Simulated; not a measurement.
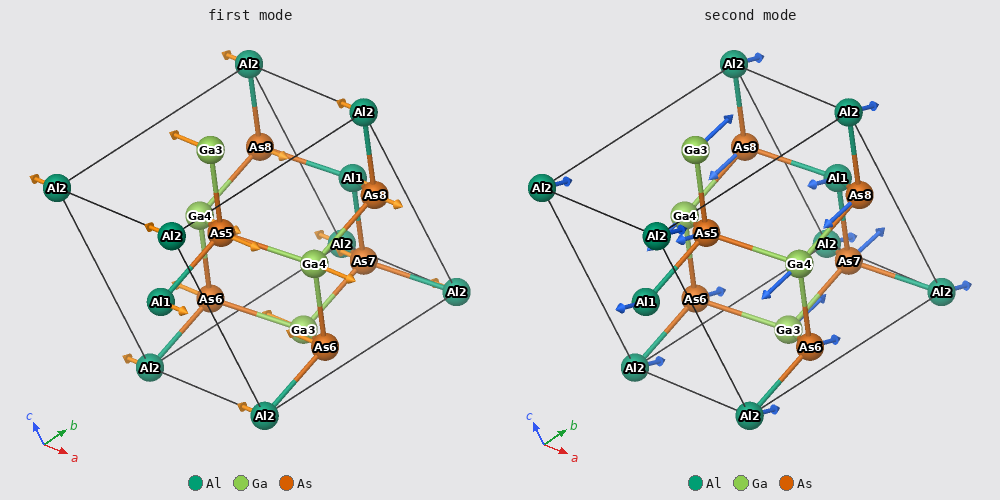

The system is AlGaAs2 (R3m, No. 160; 8 atoms in the cell); the picture shows the reference structure; its two panels give the patterns of the first and the second mode as arrows. The energy is mapped over two normal modes frozen in (zone-centre modes of the 8-atom cell of this scan, which folds in the wave vector (0, 1/2, 1/2) of the primitive cell). First axis: amplitude of mode 4 (61 cm⁻¹), largest displacement. Second axis: amplitude of mode 5 (61 cm⁻¹), largest displacement. Nothing is relaxed (the cell and all other modes fixed). The grid has 9 × 9 points; 25 points were computed and 56 follow by symmetry. Points are written as (first, second). Energies: eV per cell, counted from the lowest grid point. The band gap closes in part of the range. Level of theory: DFT PBEsol, scalar-relativistic, plane waves, PAW. Settings: cutoff 420 eV, k-mesh 8×4×4 in the order of the run's cell vectors, gaussian smearing 0.05 eV, no spin polarisation.

Its coordinates:

```xyz
8
Lattice="2.0044 -3.4717 0.0000 2.0044 1.1572 6.5437 -6.0131 -3.4717 0.0000" Properties=species:S:1:pos:R:3 pbc="T T T"
Al    0.0000   -2.3144    6.5390
Al   -4.0087   -2.3144    6.5390
Ga    2.0044   -1.1572    3.2744
Ga    0.0000   -4.6289    3.2744
As   -2.0044   -3.4717    2.4538
As    0.0000    0.0000    2.4538
As    2.0044   -1.1572    5.7278
As   -2.0044   -1.1572    5.7278
```

Range: amplitude of mode 4 (61 cm⁻¹), largest displacement from −0.511 to 0.511 Å; amplitude of mode 5 (61 cm⁻¹), largest displacement from −0.511 to 0.511 Å.

Q: What will the energy surface look like?

A: The lowest grid point is at (0.000 Å, 0.000 Å). It is the only kind of minimum in the scanned range. The highest grid point, (−0.511 Å, −0.511 Å), lies 1.50 eV above the lowest.

```tsv
second ↓, first →	−0.511	−0.383	−0.256	−0.128	0.000	0.128	0.256	0.383	0.511
0.511	1.50	1.19	0.95	0.81	0.77	0.81	0.95	1.19	1.50
0.383	1.17	0.83	0.59	0.46	0.41	0.46	0.59	0.83	1.17
0.256	0.92	0.58	0.35	0.22	0.17	0.22	0.35	0.58	0.92
0.128	0.77	0.44	0.21	0.08	0.04	0.08	0.21	0.44	0.77
0.000	0.72	0.39	0.16	0.04	0.00	0.04	0.16	0.39	0.72
−0.128	0.77	0.44	0.21	0.08	0.04	0.08	0.21	0.44	0.77
−0.256	0.92	0.58	0.35	0.22	0.17	0.22	0.35	0.58	0.92
−0.383	1.17	0.83	0.59	0.46	0.41	0.46	0.59	0.83	1.17
−0.511	1.50	1.19	0.95	0.81	0.77	0.81	0.95	1.19	1.50
```

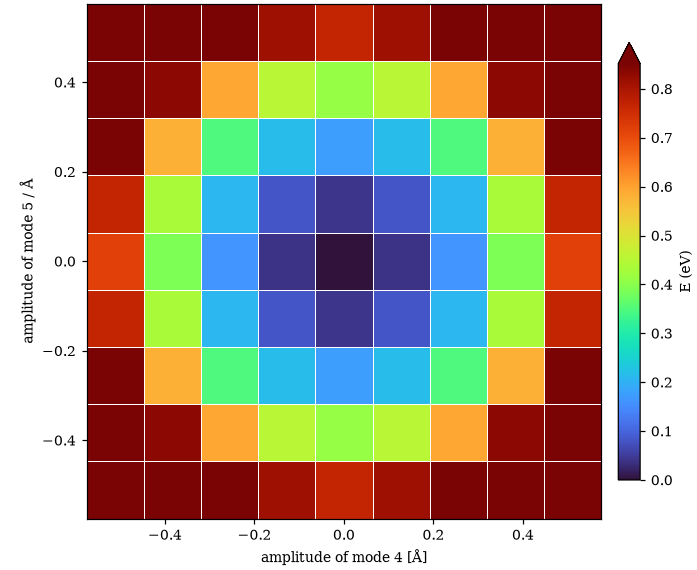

The picture shows one coloured cell a grid point, one colour for all values above the top of the scale.

Time for the 25 points that were run: 14 min on 2 threads of Arm Neoverse V2, on a shared host.

PAW datasets: the set soft_1.
